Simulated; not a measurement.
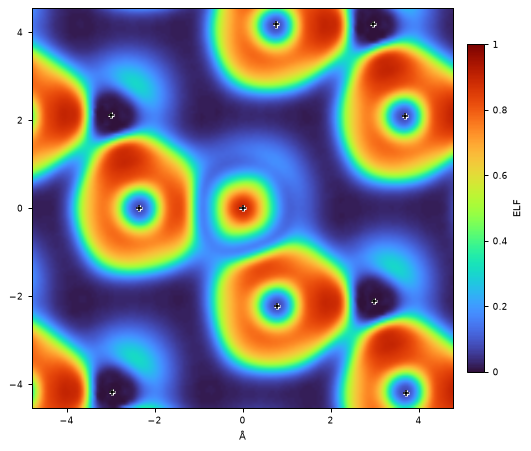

The electron localisation function on a plane through atoms (crosses mark nuclei in the plane).

Level of theory: DFT PBEsol, scalar-relativistic, plane waves, PAW.

Candidates:
A. LiTiTe$_{2}$, a = 4.00 Å, b = 4.00 Å, c = 6.88 Å, α = 90.00°, β = 90.00°, γ = 120.00°. Space group P-3m1; a cell that goes back to a database of computed crystals (as listed there, or changed since), not necessarily the ambient phase; computed pressure about −3 GPa in this cell; spin-polarised.
B. Be$_{15}$FeSe$_{16}$ (cell with a defect), a = 8.88 Å, b = 8.88 Å, c = 8.88 Å, α = 109.47°, β = 109.47°, γ = 109.47°. Spin-polarised.
C. Cl (cell with a defect), a = 7.76 Å, b = 7.90 Å, c = 8.01 Å, α = 90.00°, β = 90.00°, γ = 119.41°. Computed without spin polarisation.

**Which system is this?**

Candidate B: Be$_{15}$FeSe$_{16}$ on the (010) plane of the calculation cell, which holds Fe, Be and Se. Be–Se (2.20 Å): the ELF peaks at about 0.90 between the atoms. Fe–Se (2.36 Å): the ELF is about 0.55 at the midpoint.

Wall time of the runs: PBEsol single point (4 atoms), 42 s on one thread; PBEsol relaxation (2 runs, 15 to 32 atoms), 58 s to 4.3 min each on 4 threads. They ran on Arm Neoverse V2. The times give a sense of scale, and aren't a controlled comparison. The hosts were shared, so the times are rough. The program was a development build.
